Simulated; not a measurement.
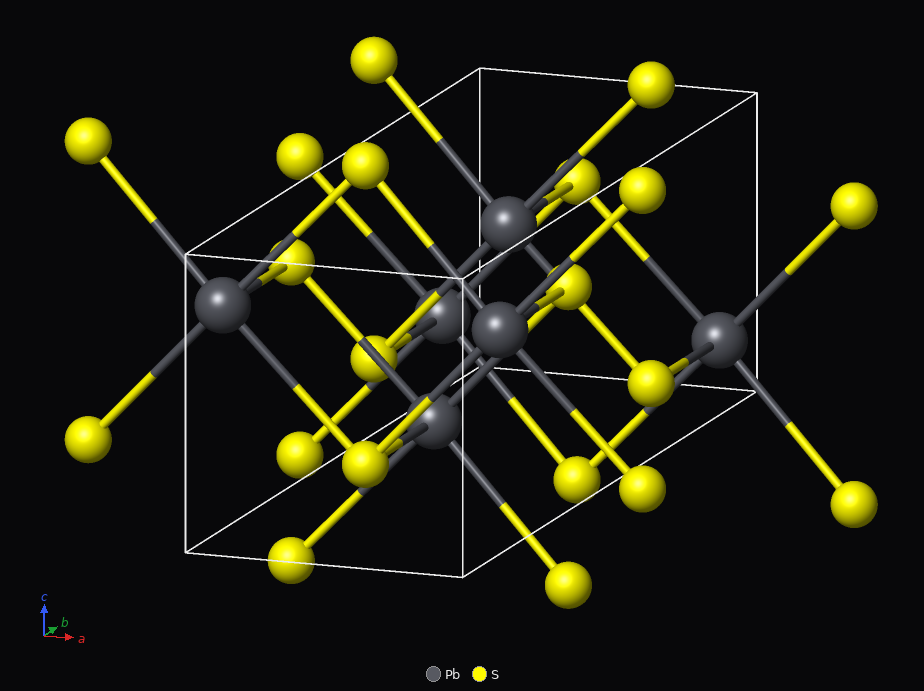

A ball-and-stick rendering, viewed slightly off an axis. The edges of the conventional unit cell are marked. Some neighbours outside the box are added. Cell: a = 4.11 Å, b = 11.63 Å, c = 4.27 Å, α = 90.00°, β = 90.00°, γ = 90.00°.

Starting structure: a structure listed in the Materials Project. Earlier steps of the study may have refined or changed the cell and positions. It was the input of a calculation with the program.

Question: What can be read from this drawing?

Answer: The formula is PbS. It belongs to space group Cmcm (No. 63) and has a base-centred orthorhombic lattice. It has 8 atoms to the cell (4 Pb, 4 S). Each Pb is bonded to five S in a distorted square pyramidal arrangement at about 2.7 to 3.0 Å. The coordination shell of S holds five Pb in a distorted square pyramidal arrangement at about 2.7 to 3.0 Å. The bonds build PbS layers parallel to (010).

Results below were computed with DFT r2SCAN, scalar-relativistic, plane waves, PAW; the settings were plane-wave cutoff 500 eV, k-points about 0.25 Å⁻¹ apart, Gaussian smearing of 0.02 eV, no spin polarisation.

Question: What is the electronic character?

Answer: A semiconductor at this level, with a gap of 1.38 eV, indirect.

Question: How charged are the atoms, by the Bader scheme?

Answer: Pb +1.03 e; S -1.03 e.

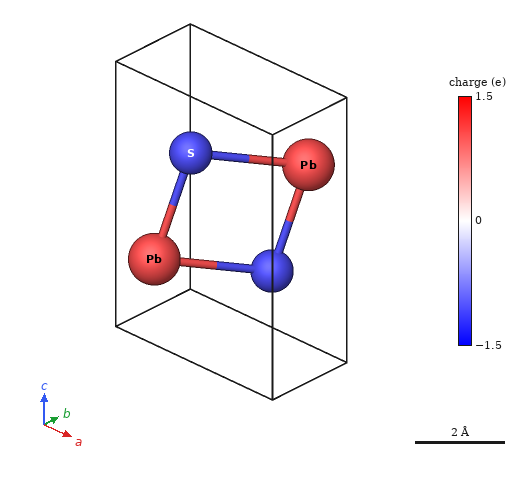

The atoms coloured by those charges. The run's cell of 4 atoms is drawn in a reduced setting, so axes and origin can differ from the first picture.

Question: Is the structure in equilibrium?

Answer: No. The largest force is 0.14 eV/Å, on S. The pressure is 1.2 GPa, so the cell would expand.

The r2SCAN single point behind this (4 atoms in its input) took 1.9 min of wall time on one thread of Arm Neoverse V2, with a peak memory of 0.88 GiB. Launch command: `dft run input.yaml --threads 1 --pin off --max-ram 2560MiB --backend cpu --events-out ev --progress --plain --runs-dir out`. The host was shared, and the program was a development build.
